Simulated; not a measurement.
# TePt (R-3m): a series of runs, part 2 of 2

## (4) Single point, PBE

File input.yaml:

```yaml
crystal:
  lattice:
    - [1.9815661262, 1.1440577364, 6.6610334788]
    - [-1.9815661262, 1.1440577364, 6.6610334788]
    - [0.0, -2.2881154728, 6.6610334788]
  atoms:
    - { symbol: Pt, position: [0.1296666667, 0.1296666667, 0.1296666667] }
    - { symbol: Pt, position: [0.8703333333, 0.8703333333, 0.8703333333] }
    - { symbol: Te, position: [0.402, 0.402, 0.402] }
    - { symbol: Te, position: [0.598, 0.598, 0.598] }
hamiltonian:
  xc: pbe
  pseudopotentials: { kind: paw }
kpoints:
  mp_grid: { grid: [8, 8, 8] }
scf:
  occupations: { method: gaussian, width: 0.1 }
output:
  forces: true
  stress: true
  eigenvalues: true
  write_density: true
  write_potential: true
  elf: true
  volumetric_format: npy
```

Potentials or basis: built-in PAW.

On the command line:

```sh
dft run input.yaml --threads 2 --pin off --max-ram 5632MiB --backend cpu --events-out ev --progress --plain --runs-dir out
```

The program printed:

```text
Warning: RAYON_NUM_THREADS=2 ignored (pool sized by the plan → 2); use --threads N
basis.fft_grid_basis auto: the FFT boxes are laid along the combinations [[1, -1, 0], [0, 1, 0], [0, -1, 1]] of the cell's own vectors, 3.963, 7.043 and 3.963 Å long. The dense box has 27×48×27 points. Along the cell's own vectors, as sized, it would have 48×48×48, 3.16 times as many. Of the 12 symmetry operations that the crystal satisfies within crystal.symmetry.tolerance (time reversal apart; of a slab, those that keep its plane) the dense box along the cell's own vectors carries 12, and the one as laid loses 8 of those. basis.fft_grid_basis: typed keeps the cell's own vectors: state it where this run's energies or levels are differenced outside the engine with another run's, or held beside a run that keeps those vectors. Those combinations have planes normal to reciprocal vector 3, as the cell's own vectors have. Each planar average written beside output.write_density, output.write_potential has a row for each plane of the box: 27. The volumetric files lie along those combinations, not along the cell's own vectors: a cube or XSF file states them, and fields.json those of NumPy files.
Engine: dft, x86_64-unknown-linux-gnu
Pseudopotentials: kind: paw
Pseudopotential: Pt, paw, valence charge 18, recommended cutoff 420 eV (normal), Pt.paw
Pseudopotential: Te, paw, valence charge 16, recommended cutoff 420 eV (normal), Te.paw
Functional definition: PBE
  parameter kappa = 0.804
  parameter beta = 0.06672455060314922
  exchange = pbe_x(kappa = kappa, mu = beta*pi^2/3)
  correlation = pbe_c(beta = beta)
Crystal: 4 atoms, lattice volume = 90.604 Å³
Basis set: ecut = 420 eV, 1775 PW (Γ), FFT grids on a1−a2, a2, −a2+a3, exchange–correlation on 54×96×54 points (8 copies of the dense FFT grid, shifted against one another)
Bands: 41, of which v1, the nominal top of the filled ones, is band 34 counted from 1 (33 counted from 0)
Symmetry: 12 space group operations
Space group: R-3m (ITA 166), of the structure as read, at distance tolerance 4.5e-5 Å
k-points: 65 of 512
Non-local potential: Pt, projectors of the file, l = 0: 3, l = 1: 2, l = 2: 2, l = 3: 1
Non-local potential: Te, projectors of the file, l = 0: 2, l = 1: 2, l = 2: 2, l = 3: 2
PAW form: soft (Blöchl's): semilocal exchange-correlation on the pseudo side does not see the compensation charge
PAW one-centre angular grid: Pt, 590 points (default); XC on 64 Gauss nodes
PAW one-centre angular grid: Te, 590 points (default); XC on 64 Gauss nodes
Initial density: superposition of atomic densities (neutral atoms: chi_scale 0, normalization atom), corrected by the library's trained network
Initial wavefunctions: pseudopotential atomic-orbital guess
Functional: x = pbe(κ = 0.804, μ = 0.2195149727645171), c = pbe(β = 0.06672455060314922)
SCF iter   1: F=—  HF=-39007.230099 eV  |F-HF|=—  |Δ(HF+E_count)|=         —  Δρ=4.29e-3  dr2=1.61e-2  ethr=1.77e-3  ⟨swp⟩=6.6  Hψ=10665  notcnv=0  defer=7
preconditioner: auto → LDOS  [metal: Δε(μ)=0.029 eV  Ē_g=8.809 eV  σ=0.100 eV  W_gap=0.16  n_scr=28 (ndim 8)  ℏωp=22.1 eV  f_vac=0.021  D(μ)=2.15/eV (n_scr^D=16)  β→1.0]
SCF iter   2: F=—  HF=-39007.230894 eV  |F-HF|=—  |Δ(HF+E_count)|=   7.95e-4  Δρ=2.17e-3  dr2=4.80e-3  ethr=2.36e-5  ⟨swp⟩=2.0  Hψ=5131  notcnv=0  defer=56
SCF iter   3: F=—  HF=-39007.229544 eV  |F-HF|=—  |Δ(HF+E_count)|=   1.35e-3  Δρ=5.85e-4  dr2=4.23e-4  ethr=7.06e-6  ⟨swp⟩=2.0  Hψ=4199  notcnv=0  defer=56
SCF iter   4: F=—  HF=-39007.229455 eV  |F-HF|=—  |Δ(HF+E_count)|=   8.91e-5  Δρ=1.42e-4  dr2=2.01e-5  ethr=6.22e-7  ⟨swp⟩=2.0  Hψ=4170  notcnv=0  defer=56
SCF iter   5: F=—  HF=-39007.229452 eV  |F-HF|=—  |Δ(HF+E_count)|=   2.92e-6  Δρ=4.31e-5  dr2=1.65e-6  ethr=2.96e-8  ⟨swp⟩=2.0  Hψ=3413  notcnv=0  defer=56
SCF iter   6: F=-39007.229452 eV  HF=-39007.229452 eV  |F-HF|=3.10e-9  |Δ(HF+E_count)|=   1.32e-7  Δρ=1.08e-5  dr2=9.50e-8  ethr=1.47e-10  ⟨swp⟩=12.6  Hψ=21012  notcnv=0
SCF 1 converged in 6 iterations: F = -39007.229452 eV  dr2 = 9.50e-8
SCF converged after 6 iterations
Free energy (F): -39007.229452 eV
Harris-Foulkes:  -39007.229452 eV  (|F-HF|=3.10e-9)
Internal energy: -39007.218616 eV  (E = F + TS)
E sigma→0 (E₀):  -39007.224034 eV
Entropy (-TS):   -0.010836 eV (-2.709 meV/atom)
Fermi energy:    14.608923 eV
--- Per-component energies (eV) ---
  E_band       = -924.685485
  E_kinetic    = 1641.849996
  E_local      = -6983.836105  (includes V_loc(G=0)·N_el)
  E_nonlocal   = -221.452351
  E_hartree    = 3397.701742
  E_xc         = -774.311455
  E_vxc        = -816.929875  (∫ρ·V_xc dr)
  E_paw        = -28234.259694  (= ΣΔE_a)
  E_vpaw       = -1339.723420  (= ΣTr[D̂ρ^β])
  E_aug_tail   = -0.000030  (compensation charges beyond the density's cutoff)
  E_ewald      = -7832.910720
  E_smearing   = -0.010836  (= −TS)
  E_closure    = 0.000000  (closes the sum)
  Σ components = -39007.229452   (vs F -39007.229452, Δ=0.00e0)
--- Forces (eV/Å), atoms counted from 1 ---
  atom   1  Pt     0.00000000     0.00000000     0.12403080
  atom   2  Pt     0.00000000    -0.00000000    -0.12403080
  atom   3  Te     0.00000000     0.00000000    -0.38017805
  atom   4  Te     0.00000000    -0.00000000     0.38017805
  max |Σ_I F_I| component: 5.55e-17 eV/Å
--- Stress (GPa, compression-positive) ---
        5.397216       0.000000       0.000000
        0.000000       5.397216       0.000000
        0.000000       0.000000       4.159813
  P = ⅓ Tr σ = 4.9847 GPa (49.847 kbar)
--- Band table (eV; the first three rows and the last of 65) ---
  k-point 0: bands = ["-83.8261", "-83.8046", "-38.1810", "-38.1810", "-38.0516", "-38.0516", "-38.0052", "-37.9035", "-22.7787", "-22.7787", "-22.7750", "-22.7750", "-22.7526", "-22.7526", "-22.7501", "-22.7501", "-22.7441", "-22.7422", "1.2584", "2.8093", "7.7869", "9.0885", "9.0885", "9.7596", "9.7596", "10.1970", "11.5383", "11.5383", "12.5948", "12.5948", "12.8386", "15.2851", "15.2851", "15.4469", "15.8967", "17.4605", "17.4605", "19.2442", "20.6891", "20.9903", "20.9903"]
  k-point 1: bands = ["-83.8253", "-83.8054", "-38.1834", "-38.1811", "-38.0677", "-38.0495", "-37.9895", "-37.9040", "-22.7787", "-22.7783", "-22.7752", "-22.7745", "-22.7530", "-22.7527", "-22.7503", "-22.7496", "-22.7437", "-22.7418", "1.4187", "2.8648", "7.9493", "9.1230", "9.1637", "9.5512", "9.9622", "10.2577", "11.1610", "11.3057", "12.5683", "12.6141", "12.9068", "14.0169", "15.1957", "15.7215", "16.3328", "16.8503", "17.0414", "19.8833", "20.2556", "20.9026", "21.4079"]
  k-point 2: bands = ["-83.8233", "-83.8073", "-38.1888", "-38.1807", "-38.0929", "-38.0447", "-37.9650", "-37.9059", "-22.7788", "-22.7773", "-22.7757", "-22.7732", "-22.7538", "-22.7528", "-22.7506", "-22.7487", "-22.7429", "-22.7408", "1.8481", "3.0195", "8.2320", "8.7368", "9.2595", "9.7296", "10.2640", "10.4958", "10.8789", "11.0760", "12.3146", "12.4551", "12.7357", "12.9670", "14.0577", "14.9178", "15.8356", "16.2844", "17.8761", "19.0229", "19.9864", "21.3570", "22.2246"]
  k-point 64: bands = ["-83.8260", "-83.8046", "-38.1810", "-38.1810", "-38.0516", "-38.0516", "-38.0052", "-37.9036", "-22.7787", "-22.7787", "-22.7749", "-22.7749", "-22.7531", "-22.7531", "-22.7496", "-22.7496", "-22.7447", "-22.7415", "1.8356", "1.9492", "9.1151", "9.1158", "9.1158", "9.6984", "9.6984", "9.7567", "11.5529", "11.5529", "12.6114", "12.6114", "12.8894", "12.9776", "15.8517", "15.8517", "16.5562", "16.5562", "18.1264", "19.1976", "19.4097", "21.4160", "21.4160"]
```

rho_z.tsv:

```text
# z_ang	rho[e/angstrom^3]
# format = dft-planar-average/11
# lattice	1.981566126	1.144057736	6.661033479
# lattice	-1.981566126	1.144057736	6.661033479
# lattice	0.000000000	-2.288115473	6.661033479
# sites	4
# site	78	0.000000000	0.000000000	2.591142024
# site	78	0.000000000	0.000000000	17.391958412
# site	52	0.000000000	0.000000000	8.033206375
# site	52	0.000000000	0.000000000	11.949894061
0.000000	7.744873e-1
0.260854	7.750063e-1
0.521709	7.751646e-1
0.782563	7.714500e-1
1.043418	7.568990e-1
1.304272	7.279640e-1
[... 19 lines left out ...]
6.521361	7.751646e-1
6.782216	7.750063e-1
```

v_z.tsv:

```text
# z_ang	v_es[eV]	v_tot[eV]
# format = dft-planar-average/11
# xc	pbe
# density_cutoff_ev	1680
# datasets	Pt=:simpson_from_first_knot:soft	Te=:simpson_from_first_knot:soft
# lattice	1.981566126	1.144057736	6.661033479
# lattice	-1.981566126	1.144057736	6.661033479
# lattice	0.000000000	-2.288115473	6.661033479
# sites	4
# site	78	0.000000000	0.000000000	2.591142024
# site	78	0.000000000	0.000000000	17.391958412
# site	52	0.000000000	0.000000000	8.033206375
# site	52	0.000000000	0.000000000	11.949894061
0.000000	7.512000e0	-3.708325e0
0.260854	7.592970e0	-3.605500e0
0.521709	7.769795e0	-3.377548e0
0.782563	7.881964e0	-3.215073e0
1.043418	7.907554e0	-3.160492e0
1.304272	8.048916e0	-3.022215e0
[... 19 lines left out ...]
6.521361	7.769795e0	-3.377548e0
6.782216	7.592970e0	-3.605500e0
```

It took 4.4 s on 2 threads of Intel Xeon 6975P-C (Granite Rapids), shared host; peak memory 0.53 GiB.

What came out:

| Quantity | Value |
| --- | --- |
| Free energy | -39007.2295 eV |
| Pressure | 5.0 GPa |
| Largest force | 0.380 eV/Å |
| Band gap on the k mesh | none (metal or under the smearing width) |

Forces in eV/Å, atoms in the order of the input:
```
Pt   0.000  0.000  0.124
Pt   0.000  0.000 -0.124
Te   0.000  0.000 -0.380
Te   0.000  0.000  0.380
```

Levels at points of the mesh, in eV from the Fermi level:
```tsv
k point	band 32	band 33	band 34	band 35	band 36	band 37
(0.00, 0.00, 0.00)	0.68	0.68	0.84	1.29	2.85	2.85
(0.00, 0.00, -0.50)	-2.01	-1.90	-1.05	0.31	1.34	1.99
(0.00, -0.50, -0.50)	-1.85	-1.74	-1.33	-1.18	2.52	3.82
(-0.50, -0.50, -0.50)	-1.63	1.24	1.24	1.95	1.95	3.52
```

The maps below are laid out on the conventional cell.

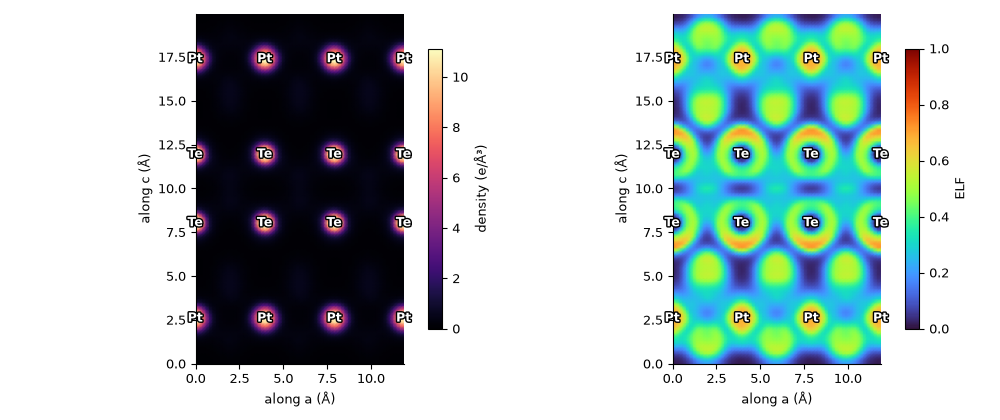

Density (left) and ELF (right) in the ac plane at y = 0.000 (fractional), which holds Pt and Te. Only atoms in the plane are labelled; the density scale stops at 11.13 e/Å³. Both are smooth PAW fields of the valence electrons: close to the nuclei they are not physical.

The highest ELF values outside the cores: 0.72 beside Te, off the lines to its neighbours, 1.4 Å from Te; 0.55 on the Te–Pt line, 1.2 Å from Te.

## (5) Summary

| task | level | smearing | gap on the mesh (eV) | pressure (GPa) | largest force (eV/Å) |
| --- | --- | --- | --- | --- | --- |
| single point | PBEsol | gaussian 0.05 eV | none | -0.4 | 0.19 |
| electron localisation function | PBE+D3(BJ) | fermi-dirac 0.1 eV | none | 0.9 | 0.39 |
| single point | PBE | gaussian 0.1 eV | none | 5.0 | 0.38 |

Alike in all rows: potentials or basis built-in PAW; no spin polarisation; cell as given; k mesh 8 × 8 × 8; cutoff (eV) 420.

Every run on the cell as given and a fine mesh finds a metal. The pressure there spans -0.4 GPa (PBEsol) to 5.0 GPa (PBE); a positive pressure means that this level wants a larger cell, a negative one a smaller.

Absolute energies hang on the potentials; compare differences alone.
